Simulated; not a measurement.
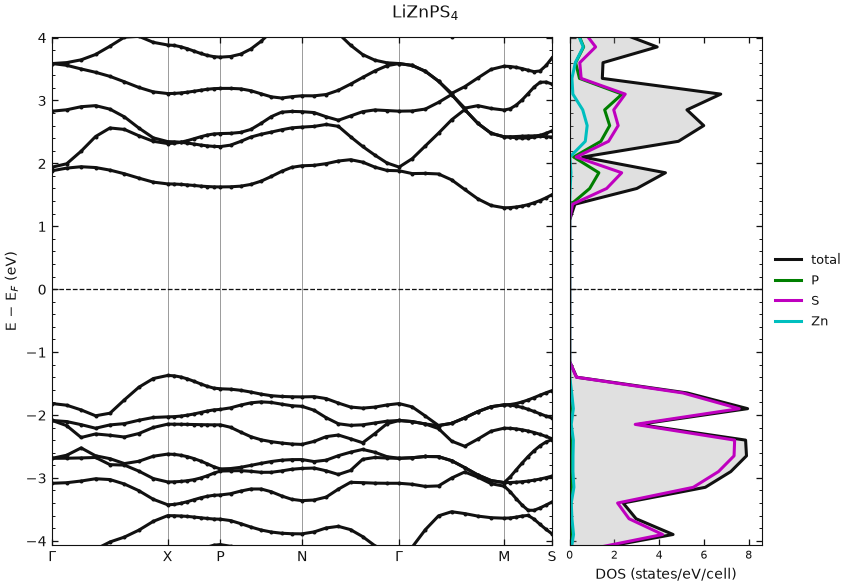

Describe the figure.

Band structure and density of states of LiZnPS$_{4}$, space group I-4, 7 atoms in the cell, a database entry, rescaled. DFT with PBE, PAW plane waves, no spin polarisation, 5×5×6 k mesh, 420 eV cutoff, Fermi-Dirac smearing of 0.1 eV. Energies are counted from the Fermi level. The path runs straight from each named point to the next. The partial curves are projected on Löwdin-orthogonalised atomic shells.

A semiconductor. The gap along this path is 2.67 eV and indirect, from the valence-band top at X to the conduction-band bottom at M; the smallest direct gap is 3.04 eV, at X. The top valence level at X is a single band, not degenerate (spin aside). The top valence band spans 0.8 eV and the lowest conduction band 0.8 eV. The direct gaps are 3.04 eV at X, 3.21 eV at P and 3.12 eV at S.

Time and hardware: the run behind this (7 atoms in its input) took 1.8 min of wall time on one thread (processor not recorded). The program was a development build.
